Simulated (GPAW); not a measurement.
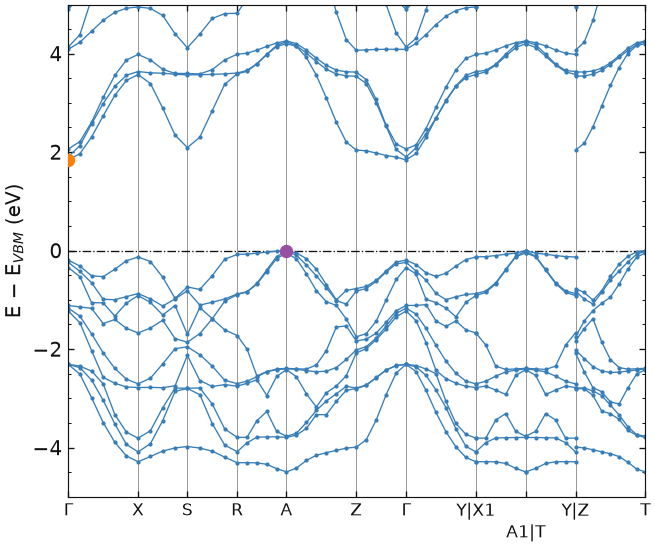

Describe the figure.

Band structure of BaTiO3, space group Amm2 (No. 38), 5 atoms in the primitive cell (a = 3.99 Å, b = 4.02 Å, c = 4.02 Å, α = 89.83°, β = 90.00°, γ = 90.00°). Level of theory: PBEsol, PAW data sets generated in the run's folder for this functional, no spin polarisation, no spin-orbit coupling, 5×5×5 k mesh, 800 eV cutoff, Fermi-Dirac smearing of 0.05 eV; code GPAW. Energies are counted from the top of the valence band. The path has few k points, so lines between them are rough.

The bands leave a gap. The gap along this path is 1.84 eV and indirect, from the valence-band top at A to the conduction-band bottom at Γ; the smallest direct gap is 2.03 eV, at Γ. At R the top valence band lies only 0.08 eV lower. The top valence level at A is a single band, not degenerate (spin aside). The next level lies only 0.01 eV lower. The top valence band spans 1.0 eV and the lowest conduction band 2.4 eV. The direct gaps are 2.83 eV at S, 4.20 eV at A and 2.03 eV at Γ.

LDA, GGA and most meta-GGA functionals understate gaps. In reduced coordinates of the cell that was run, X is (0, 0.499, −0.499), S is (0, 0, −0.5), R is (−0.5, 0, −0.5), A is (−0.5, 0.499, −0.499), Z is (−0.5, 0, 0), Y is (0, −0.5, −0.5), X1 is (0, −0.499, −0.501), A1 is (−0.5, −0.499, −0.501) and T is (−0.5, −0.5, −0.5).

Run time: the PBEsol band structure behind this (5 atoms in its input) took 88 s (wall time) on one thread of Intel Xeon 6975P-C (Granite Rapids). The host was shared, so the time is rough.
